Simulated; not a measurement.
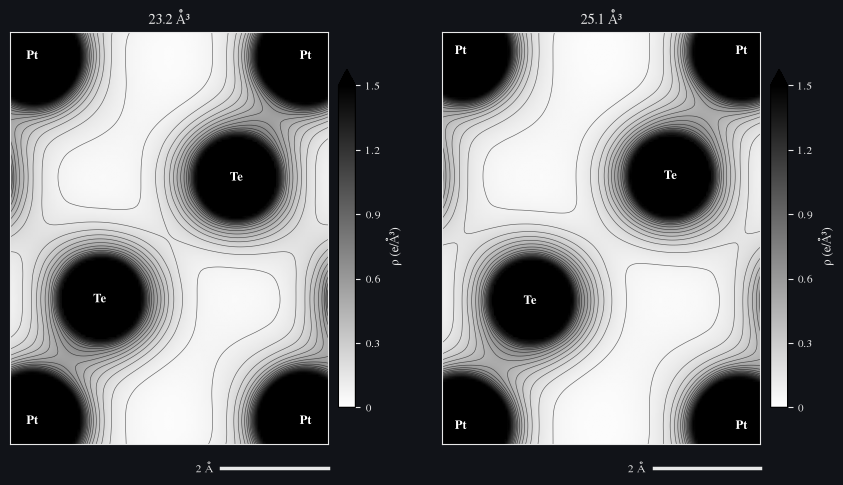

Te2Pt. The valence charge density (pseudo) of cells scaled evenly to different volumes (given per atom above each panel), on the (110) plane of each (indices in the axes of the cell below), at one length scale and on one colour scale.

Computed with Kohn-Sham DFT of a periodic cell, r2SCAN, built-in PAW.

In a PAW calculation such maps are meaningful between the atoms, not at the nuclei.

The largest cell:

```cif
data_structure
_symmetry_space_group_name_H-M 'P 1'
_symmetry_Int_Tables_number 1
_cell_length_a 4.0628
_cell_length_b 4.0628
_cell_length_c 5.2694
_cell_angle_alpha 90.000
_cell_angle_beta 90.000
_cell_angle_gamma 120.000
_cell_volume 75.33
loop_
_atom_site_label
_atom_site_type_symbol
_atom_site_fract_x
_atom_site_fract_y
_atom_site_fract_z
_atom_site_occupancy
Pt1 Pt 0.00000 0.00000 0.00000 1
Te1 Te 0.66667 0.33333 0.75000 1
Te2 Te 0.33333 0.66667 0.25000 1
```

| volume (Å³/atom) | Te–Pt contact in the plane (Å) | ρ at its midpoint (e/Å³) | pressure (GPa) | 
| --- | --- | --- | --- |
| 23.18 | 2.619 | 0.556 | 13.0 | 
| 24.63 | 2.673 | ? | ? | 
| 25.11 | 2.690 | 0.495 | 2.2 | 

### Estimate the missing row, and compare with the calculation.

Over the known rows ln ρ falls by 1.64 per Å of Te–Pt distance (the line through the two), which gives 0.509 e/Å³ at 2.673 Å; the calculation gives 0.509 e/Å³. For the pressure, a straight line in volume between the neighbouring rows gives 4.9 GPa; the calculation gives 4.5, lower because pressure rises ever faster on compression.

Time and hardware: 3 timed runs behind this (r2SCAN single point; inputs of 3 atoms) took 6.4 to 9.6 s of wall time each, on 2 threads of Intel Xeon at 2.7 GHz. Launch command: `dft run input.yaml --threads 2 --pin off --max-ram 5632MiB --backend cpu --events-out ev --progress --plain --runs-dir out`. The hosts were shared with other jobs. The program was a development build.
